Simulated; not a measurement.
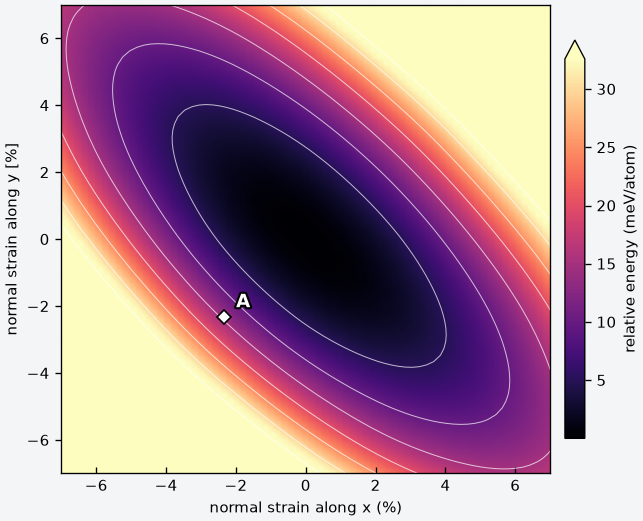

Ti (Fm-3m, No. 225; 1 atom in the cell). The energy is mapped over two homogeneous strains (x, y and z along the cube axes). The first coordinate is: normal strain along x; the second: normal strain along y. Nothing is relaxed (symmetry fixes all fractional coordinates). The grid has 7 × 7 points; 28 points were computed and 21 follow by symmetry. Energies are in meV/atom, from the lowest grid point. Theory: DFT PBE, scalar-relativistic, plane waves, PAW. Settings: cutoff 520 eV, k-mesh 18×18×18, gaussian smearing 0.15 eV, no spin polarisation.

The picture shows a smooth colour map with a few white contour lines, one colour for all values above the top of the scale, the point A. Between grid points the surface is interpolated.

> Which way does the force act at A, and how strong is it?

A, at normal strain along x = −2.33 %, normal strain along y = −2.33 %, is not a stationary point. The computed force is 6.2 meV/atom for each 1 % towards larger values of normal strain along x and 6.2 meV/atom for each 1 % towards larger values of normal strain along y.

PAW datasets: the set soft_1.

Time and hardware: the run behind this needed 7.8 min (wall time) on one thread of Arm Neoverse N1. Command: `dft run input.yaml --threads 1 --pin off --max-ram 2048MiB --backend cpu --events-out ev --progress --plain --runs-dir out`. The host was shared with other jobs. The program was a development build.
